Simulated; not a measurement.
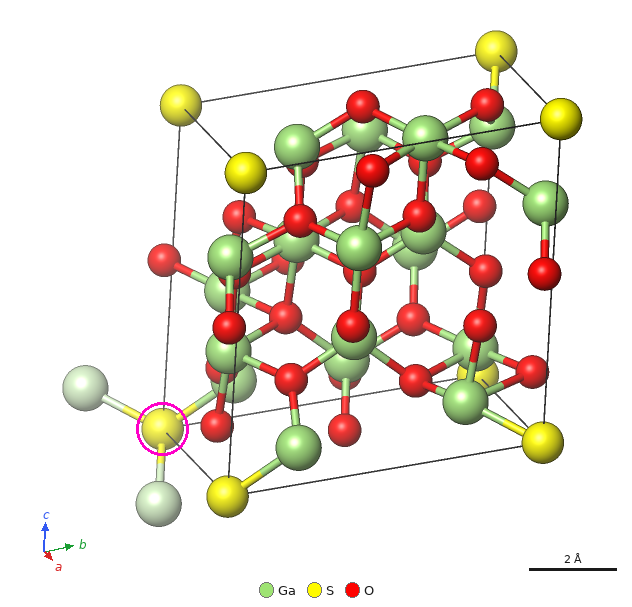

View slightly off an axis, drawn as a ball-and-stick model. One simulation cell is framed, with atoms on its boundary repeated. The neighbours of the ringed atom that lie outside the box are added in fainter colours.

The lattice constants are a = 7.54 Å, b = 7.65 Å, c = 8.42 Å, α = 72.48°, β = 75.38°, γ = 67.31°.

Bonds shown: Ga–O up to 2.36 Å, Ga–S up to 2.95 Å (cut-off distances).

The composition is Ga$_{16}$SO$_{23}$.

Question: Is the bonded network molecular, chain-like, layered or three-dimensional?

Answer: The bonds build a three-dimensional framework.

Question: What is the ringed atom, and what is it bonded to?

Answer: It is the only sulfur atom in the cell, bonded to three Ga at about 2.1 Å.

Source of the structure: a structure listed in the Materials Project, repeated into a supercell with a point defect put in. The atoms were relaxed in a fixed cell with the program, DFT PBEsol, scalar-relativistic, plane waves, PAW.

The PBEsol relaxation behind this (40 atoms in its input) took 49 s on 8 threads of AMD EPYC 9B14 (Zen 4), with a peak memory of 2.1 GiB. The command was `dft run input.yaml --threads 8 --pin off --max-ram 16384MiB --backend cpu --events-out ev --progress --plain --runs-dir out`. The host was shared, and the program was a development build.
